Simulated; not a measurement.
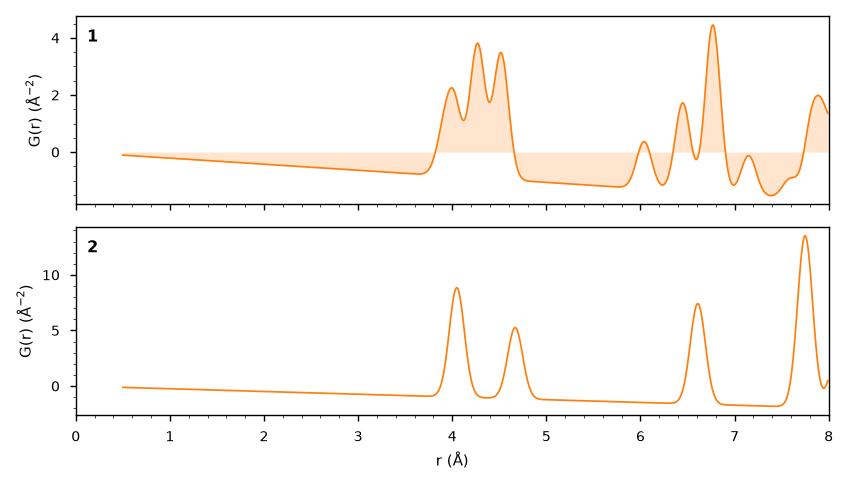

Each curve is a calculated X-ray PDF: distances of the static structure, each pair weighted by the product of the atomic numbers (X-ray weights at Q = 0), broadened by Gaussians with σ = 0.08 Å.

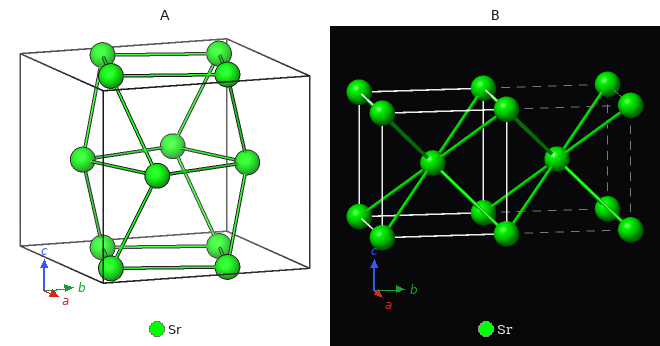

Candidate polymorphs:

A. Sr, a = 8.135 Å, b = 8.135 Å, c = 7.154 Å, α = 90.00°, β = 90.00°, γ = 90.00°, I4/mcm

B. Sr, a = 4.672 Å, b = 4.672 Å, c = 4.672 Å, α = 90.00°, β = 90.00°, γ = 90.00°, Im-3m

Origins: A, the end point of a relaxation with the program, DFT PBE, scalar-relativistic, plane waves, PAW; B, the geometry relaxed with DFT PBEsol, scalar-relativistic, plane waves, PAW.

### Which PDF belongs to which candidate?

curve 1 is A (Sr, first clear peaks at 3.99 Å (Sr–Sr) and 4.27 Å (Sr–Sr)); curve 2 is B (Sr, first clear peaks at 4.05 Å (Sr–Sr) and 4.67 Å (Sr–Sr)).

Wall-clock times: PBEsol cell relaxation, 18 s; PBE cell relaxation (4 atoms), 1.9 min. They ran on one thread (processor not recorded). Each time covers all that its run computed. The program was a development build.
